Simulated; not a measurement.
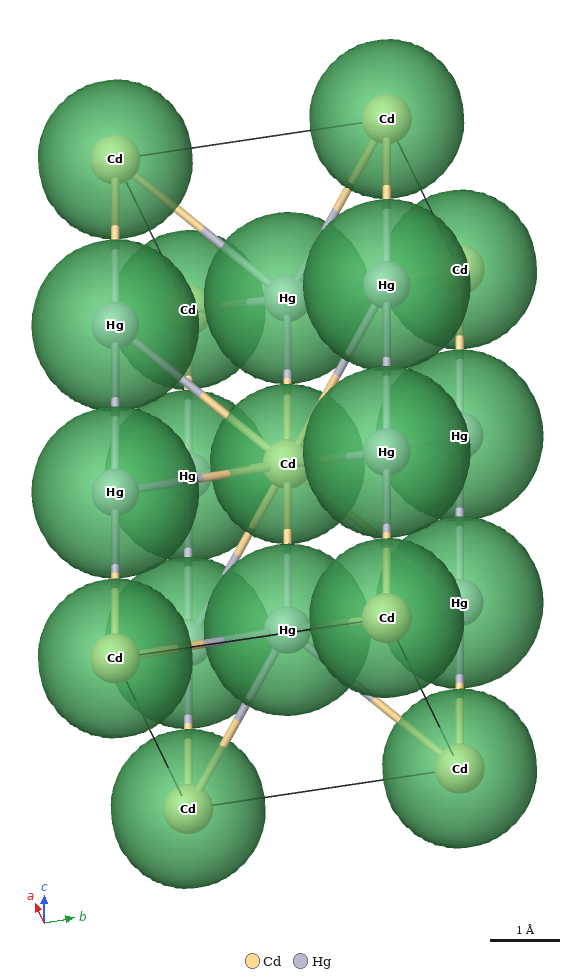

The picture shows: CdHg2. Isosurface of the valence pseudo-density at 0.3 e/Å³ (green), seen at an oblique angle. Sticks mark near contacts.

Space group I4/mmm; a structure from a database of computed crystals, not necessarily the ambient phase; started from the database_139 prototype, which need not be the ambient phase.

Theory: DFT PBE, scalar-relativistic, plane waves, PAW.

In a PAW calculation such maps are meaningful between the atoms, not at the nuclei.

**Which contacts does the surface bridge?**

At this value the density breaks into separate islands; it holds about 90 % of the electrons treated as valence (semicore included). It bridges none of the near contacts. It is pinched off along the sampled Cd–Hg (2.93 Å), Hg–Hg (2.95 Å) and Cd–Hg (3.27 Å) contacts. On the grid the lowest density along these lines, outside the cores, is 0.24 e/Å³ (Cd–Hg, 2.93 Å), 0.25 e/Å³ (Hg–Hg, 2.95 Å) and 0.13 e/Å³ (Cd–Hg, 3.27 Å).

The PBE cell relaxation behind this (3 atoms in its input) needed 5 min on one thread of Arm Neoverse V2, with a peak memory of 0.87 GiB. The command was `dft run input.yaml --threads 1 --pin off --max-ram 2560MiB --backend cpu --events-out ev --progress --plain --runs-dir out`. The host was shared, and the program was a development build.
